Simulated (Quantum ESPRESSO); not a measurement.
# Electronic-structure run of TaRu

- system: TaRu (2 atoms in the cell)
- method: Kohn-Sham DFT of a periodic cell, PBEsol, GBRV 1.5 PBEsol, no spin polarisation (Quantum ESPRESSO 7.5)

The structure derives from a Materials Project entry.

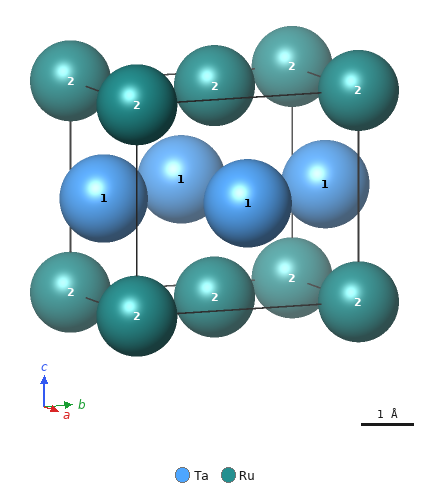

**Figure 1.** The input geometry (spheres-only view of the cell 2 times as large as that of the calculation, set on its symmetry axes, seen slightly off an axis; atoms are numbered from 1 in the order of the input). An atom can appear more than once, as a periodic image.

Summary

```json
{"quantity": "outcome", "value": "converged"}
{"quantity": "space group (tolerance 0.01 Å)", "value": "Cmmm (65)"}
{"quantity": "electrons treated", "value": "29"}
{"quantity": "free energy", "value": "−4571.7210 eV"}
{"quantity": "Fermi energy", "value": "20.478 eV"}
{"quantity": "gap on the k-point mesh", "value": "none (metallic)"}
{"quantity": "pressure", "value": "−9.01 GPa"}
{"quantity": "largest force (length of the vector)", "value": "under 0.001 eV/Å"}
{"quantity": "hardware", "value": "2 threads of Arm Neoverse N1, 24 GiB of memory available, shared host"}
{"quantity": "wall time", "value": "74 s (CPU time 2.5 min)"}
{"quantity": "peak memory", "value": "0.38 GiB"}
```

Remarks

Notes on the run: negative rho. Spin–orbit coupling is left out, which matters for Ta. The cell is under a tension of 9.0 GPa at this level, so it is not at its volume of zero pressure.

Input
```
&CONTROL
  calculation = 'scf'
  prefix = 'pwscf'
  outdir = './tmp'
  pseudo_dir = './pseudo'
  tprnfor = .true.
  tstress = .true.
  disk_io = 'low'
/
&SYSTEM
  ibrav = 0
  celldm(1) = 8
  nat = 2
  ntyp = 2
  ecutwfc = 56
  ecutrho = 448
  nbnd = 22
  occupations = 'smearing'
  smearing = 'fd'
  degauss = 0.00367493
/
&ELECTRONS
  conv_thr = 4d-10
  electron_maxstep = 120
  mixing_beta = 0.5
/
ATOMIC_SPECIES
Ta   180.9479 ta_pbesol_v1.uspp.F.UPF
Ru   101.0700 ru_pbesol_v1.2.uspp.F.UPF
CELL_PARAMETERS alat
  0.3907296945898  -0.5531259074829   0.0000000000000
  0.3907296945898   0.5531259074829   0.0000000000000
  0.0000000000000   0.0000000000000   0.9832299356054
ATOMIC_POSITIONS crystal
Ta     0.5000000000    0.5000000000    0.5000000000
Ru     0.0000000000    0.0000000000    0.0000000000
K_POINTS automatic
10 10 7 0 0 0
```

File bands.in
```
&CONTROL
  calculation = 'bands'
  prefix = 'pwscf'
  outdir = './tmp'
  pseudo_dir = './pseudo'
  disk_io = 'low'
  verbosity = 'high'
/
&SYSTEM
  ibrav = 0
  celldm(1) = 8
  nat = 2
  ntyp = 2
  ecutwfc = 56
  ecutrho = 448
  nbnd = 22
  occupations = 'smearing'
  smearing = 'fd'
  degauss = 0.00367493
/
&ELECTRONS
  conv_thr = 1d-08
  electron_maxstep = 120
  mixing_beta = 0.5
  diago_full_acc = .true.
  startingwfc = 'random'
/
ATOMIC_SPECIES
Ta   180.9479 ta_pbesol_v1.uspp.F.UPF
Ru   101.0700 ru_pbesol_v1.2.uspp.F.UPF
CELL_PARAMETERS alat
  0.3907296945898  -0.5531259074829   0.0000000000000
  0.3907296945898   0.5531259074829   0.0000000000000
  0.0000000000000   0.0000000000000   0.9832299356054
ATOMIC_POSITIONS crystal
Ta     0.5000000000    0.5000000000    0.5000000000
Ru     0.0000000000    0.0000000000    0.0000000000
K_POINTS crystal
60
 0.0000000000  0.0000000000  0.0000000000 1
 0.0535358903  0.0535358903  0.0000000000 1
 0.1070717806  0.1070717806  0.0000000000 1
 0.1606076709  0.1606076709  0.0000000000 1
 0.2141435612  0.2141435612  0.0000000000 1
 0.2676794514  0.2676794514  0.0000000000 1
 0.3212153417  0.3212153417  0.0000000000 1
 0.3747512320  0.3747512320  0.0000000000 1
 0.2498341547  0.4165008213  0.0000000000 1
 0.1249170773  0.4582504107  0.0000000000 1
 0.0000000000  0.5000000000  0.0000000000 1
 0.0000000000  0.5000000000  0.1666666667 1
 0.0000000000  0.5000000000  0.3333333333 1
 0.0000000000  0.5000000000  0.5000000000 1
 0.0936878080  0.4686878080  0.5000000000 1
 0.1873756160  0.4373756160  0.5000000000 1
 0.2810634240  0.4060634240  0.5000000000 1
 0.3747512320  0.3747512320  0.5000000000 1
 0.3212153417  0.3212153417  0.5000000000 1
 0.2676794514  0.2676794514  0.5000000000 1
 0.2141435612  0.2141435612  0.5000000000 1
 0.1606076709  0.1606076709  0.5000000000 1
 0.1070717806  0.1070717806  0.5000000000 1
 0.0535358903  0.0535358903  0.5000000000 1
 0.0000000000  0.0000000000  0.5000000000 1
 0.0000000000  0.0000000000  0.3750000000 1
 0.0000000000  0.0000000000  0.2500000000 1
 0.0000000000  0.0000000000  0.1250000000 1
 0.0000000000  0.0000000000  0.0000000000 1
-0.0714285714  0.0714285714  0.0000000000 1
-0.1428571429  0.1428571429  0.0000000000 1
-0.2142857143  0.2142857143  0.0000000000 1
-0.2857142857  0.2857142857  0.0000000000 1
-0.3571428571  0.3571428571  0.0000000000 1
-0.4285714286  0.4285714286  0.0000000000 1
-0.5000000000  0.5000000000  0.0000000000 1
-0.4373756160  0.5626243840  0.0000000000 1
-0.3747512320  0.6252487680  0.0000000000 1
-0.3747512320  0.6252487680  0.1250000000 1
-0.3747512320  0.6252487680  0.2500000000 1
-0.3747512320  0.6252487680  0.3750000000 1
-0.3747512320  0.6252487680  0.5000000000 1
-0.4165008213  0.5834991787  0.5000000000 1
-0.4582504107  0.5417495893  0.5000000000 1
-0.5000000000  0.5000000000  0.5000000000 1
-0.5000000000  0.5000000000  0.4000000000 1
-0.5000000000  0.5000000000  0.3000000000 1
-0.5000000000  0.5000000000  0.2000000000 1
-0.5000000000  0.5000000000  0.1000000000 1
-0.5000000000  0.5000000000  0.0000000000 1
 0.0000000000  0.0000000000  0.5000000000 1
-0.0555555556  0.0555555556  0.5000000000 1
-0.1111111111  0.1111111111  0.5000000000 1
-0.1666666667  0.1666666667  0.5000000000 1
-0.2222222222  0.2222222222  0.5000000000 1
-0.2777777778  0.2777777778  0.5000000000 1
-0.3333333333  0.3333333333  0.5000000000 1
-0.3888888889  0.3888888889  0.5000000000 1
-0.4444444444  0.4444444444  0.5000000000 1
-0.5000000000  0.5000000000  0.5000000000 1
```

Command:
```bash
OMP_NUM_THREADS=1 mpirun -n 2 pw.x -nk 2 -in pw.in > pw.out
OMP_NUM_THREADS=1 mpirun -n 2 pw.x -nk 2 -in bands.in > bands.out
```

What the program printed
```
This program is part of the open-source Quantum ESPRESSO suite
     for quantum simulation of materials; please cite
         "P. Giannozzi et al., J. Phys.:Condens. Matter 21 395502 (2009);
         "P. Giannozzi et al., J. Phys.:Condens. Matter 29 465901 (2017);
         "P. Giannozzi et al., J. Chem. Phys. 152 154105 (2020);
          URL
     in publications or presentations arising from this work. More details at

     Message from routine setup:
     using ibrav=0 with symmetry is DISCOURAGED, use correct ibrav instead

     K-points division:     npool     =       2
     Subspace diagonalization in iterative solution of the eigenvalue problem:
     a serial algorithm will be used

     G-vector sticks info
     --------------------
     sticks:   dense  smooth     PW     G-vecs:    dense   smooth      PW
     Sum         981     487    165                34769    12295    2305

     Using Slab Decomposition

     bravais-lattice index     =            0
     lattice parameter (alat)  =       8.0000  a.u.
     unit-cell volume          =     217.5983 (a.u.)^3
     number of atoms/cell      =            2
     number of atomic types    =            2
     number of electrons       =        29.00
     number of Kohn-Sham states=           22
     kinetic-energy cutoff     =      56.0000  Ry
     charge density cutoff     =     448.0000  Ry
     scf convergence threshold =      4.0E-10
     mixing beta               =       0.5000
     number of iterations used =            8  plain     mixing
     Exchange-correlation= SLA  PW   PSX  PSC
                           (   1   4  10   8   0   0   0)

     celldm(1)=   8.000000  celldm(2)=   0.000000  celldm(3)=   0.000000
     celldm(4)=   0.000000  celldm(5)=   0.000000  celldm(6)=   0.000000

     crystal axes: (cart. coord. in units of alat)
               a(1) = (   0.390730  -0.553126   0.000000 )
               a(2) = (   0.390730   0.553126   0.000000 )
               a(3) = (   0.000000   0.000000   0.983230 )

     reciprocal axes: (cart. coord. in units 2 pi/alat)
               b(1) = (  1.279657 -0.903953  0.000000 )
               b(2) = (  1.279657  0.903953 -0.000000 )
               b(3) = ( -0.000000  0.000000  1.017056 )

     PseudoPot. # 1 for Ta read from file:
     ta_pbesol_v1.uspp.F.UPF
     Pseudo is Ultrasoft + core correction, Zval = 13.0
     Generated by new atomic code, or converted to UPF format
     Using radial grid of  921 points,  7 beta functions with:
                l(1) =   0
                l(2) =   0
                l(3) =   1
                l(4) =   1
                l(5) =   2
                l(6) =   2
                l(7) =   3
     Q(r) pseudized with  6 coefficients,  rinner =    1.300   1.300   1.300
                                                       1.300   1.300   1.300
                                                       1.300

     PseudoPot. # 2 for Ru read from file:
     ru_pbesol_v1.2.uspp.F.UPF
     Pseudo is Ultrasoft + core correction, Zval = 16.0
     Generated by new atomic code, or converted to UPF format
     Using radial grid of  967 points,  6 beta functions with:
                l(1) =   0
                l(2) =   0
                l(3) =   1
                l(4) =   1
                l(5) =   2
                l(6) =   2
     Q(r) pseudized with  8 coefficients,  rinner =    1.300   1.300   1.300
                                                       1.300   1.300

     atomic species   valence    mass     pseudopotential
     Ta               13.00   180.94790     Ta( 1.00)
     Ru               16.00   101.07000     Ru( 1.00)

      8 Sym. Ops., with inversion, found

   Cartesian axes

     site n.     atom                  positions (alat units)
         1        Ta     tau(   1) = (   0.3907297   0.0000000   0.4916150  )
         2        Ru     tau(   2) = (   0.0000000   0.0000000   0.0000000  )

     number of k points=   124  Fermi-Dirac smearing, width (Ry)=  0.0037

     Number of k-points >= 100: set verbosity='high' to print them.

     Dense  grid:    34769 G-vectors     FFT dimensions: (  40,  40,  54)

     Smooth grid:    12295 G-vectors     FFT dimensions: (  25,  25,  40)

     Initial potential from superposition of free atoms

     starting charge      27.9990, renormalised to      29.0000

     negative rho (up, down):  1.700E-01 0.000E+00
     Starting wfcs are   26 randomized atomic wfcs

     Self-consistent Calculation

     iteration #  1     ecut=    56.00 Ry     beta= 0.50
     Davidson diagonalization with overlap
     ethr =  1.00E-02,  avg # of iterations =  3.3

     negative rho (up, down):  1.698E-01 0.000E+00

     total energy              =    -335.81667113 Ry
     estimated scf accuracy    <       0.77265668 Ry

     iteration #  2     ecut=    56.00 Ry     beta= 0.50
     Davidson diagonalization with overlap
     ethr =  2.66E-03,  avg # of iterations =  2.0

     negative rho (up, down):  1.693E-01 0.000E+00

     total energy              =    -335.67848874 Ry
     estimated scf accuracy    <       1.74399758 Ry

     iteration #  3     ecut=    56.00 Ry     beta= 0.50
     Davidson diagonalization with overlap
     ethr =  2.66E-03,  avg # of iterations =  1.9

     negative rho (up, down):  1.706E-01 0.000E+00

     total energy              =    -335.95177493 Ry
     estimated scf accuracy    <       0.65911159 Ry

     iteration #  4     ecut=    56.00 Ry     beta= 0.50
     Davidson diagonalization with overlap
     ethr =  2.27E-03,  avg # of iterations =  1.0

     negative rho (up, down):  1.712E-01 0.000E+00

     total energy              =    -336.01479035 Ry
     estimated scf accuracy    <       0.00307812 Ry

     iteration #  5     ecut=    56.00 Ry     beta= 0.50
     Davidson diagonalization with overlap
     ethr =  1.06E-05,  avg # of iterations =  4.0

     negative rho (up, down):  1.714E-01 0.000E+00

     total energy              =    -336.01528091 Ry
     estimated scf accuracy    <       0.00014915 Ry

     iteration #  6     ecut=    56.00 Ry     beta= 0.50
     Davidson diagonalization with overlap
     ethr =  5.14E-07,  avg # of iterations =  2.0

     negative rho (up, down):  1.715E-01 0.000E+00

     total energy              =    -336.01529504 Ry
     estimated scf accuracy    <       0.00001280 Ry

     iteration #  7     ecut=    56.00 Ry     beta= 0.50
     Davidson diagonalization with overlap
     ethr =  4.41E-08,  avg # of iterations =  2.0

     negative rho (up, down):  1.715E-01 0.000E+00

     total energy              =    -336.01529670 Ry
     estimated scf accuracy    <       0.00000024 Ry

     iteration #  8     ecut=    56.00 Ry     beta= 0.50
     Davidson diagonalization with overlap
     ethr =  8.19E-10,  avg # of iterations =  4.0

     negative rho (up, down):  1.715E-01 0.000E+00

     total energy              =    -336.01529681 Ry
     estimated scf accuracy    <       0.00000016 Ry

     iteration #  9     ecut=    56.00 Ry     beta= 0.50
     Davidson diagonalization with overlap
     ethr =  5.37E-10,  avg # of iterations =  1.0

     negative rho (up, down):  1.714E-01 0.000E+00

     total energy              =    -336.01529682 Ry
     estimated scf accuracy    <          5.3E-09 Ry

     iteration # 10     ecut=    56.00 Ry     beta= 0.50
     Davidson diagonalization with overlap
     ethr =  1.82E-11,  avg # of iterations =  2.0

     negative rho (up, down):  1.714E-01 0.000E+00

     End of self-consistent calculation

     Number of k-points >= 100: set verbosity='high' to print the bands.

     the Fermi energy is    20.4780 ev

!    total energy              =    -336.01529682 Ry
     estimated scf accuracy    <          2.2E-10 Ry
     smearing contrib. (-TS)   =      -0.00145065 Ry
     internal energy E=F+TS    =    -336.01384617 Ry

     The total energy is F=E-TS. E is the sum of the following terms:
     one-electron contribution =     -60.01726744 Ry
     hartree contribution      =      47.16970262 Ry
     xc contribution           =     -67.76043186 Ry
     ewald contribution        =    -255.40584950 Ry

     convergence has been achieved in  10 iterations

     negative rho (up, down):  1.714E-01 0.000E+00

     Forces acting on atoms (cartesian axes, Ry/au):

     atom    1 type  1   force =     0.00000000    0.00000000    0.00000000
     atom    2 type  2   force =     0.00000000    0.00000000    0.00000000

     Total force =     0.000000     Total SCF correction =     0.000000

     Computing stress (Cartesian axis) and pressure

     negative rho (up, down):  1.714E-01 0.000E+00
          total   stress  (Ry/bohr**3)                   (kbar)     P=      -90.12
  -0.00054501  -0.00000000   0.00000000          -80.17       -0.00        0.00
   0.00000000  -0.00070527   0.00000000            0.00     -103.75        0.00
   0.00000000   0.00000000  -0.00058758            0.00        0.00      -86.44

=------------------------------------------------------------------------------=
   JOB DONE.
=------------------------------------------------------------------------------=
```

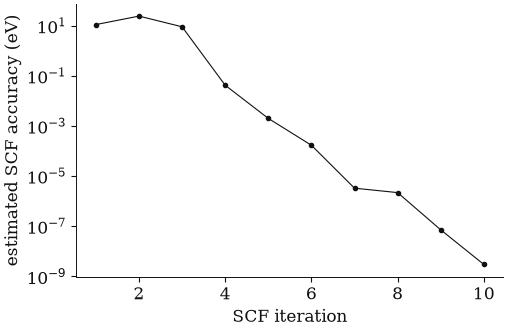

**Figure 2.** Convergence of the self-consistent field: estimated SCF accuracy against the iteration. The field takes 10 iterations in all.
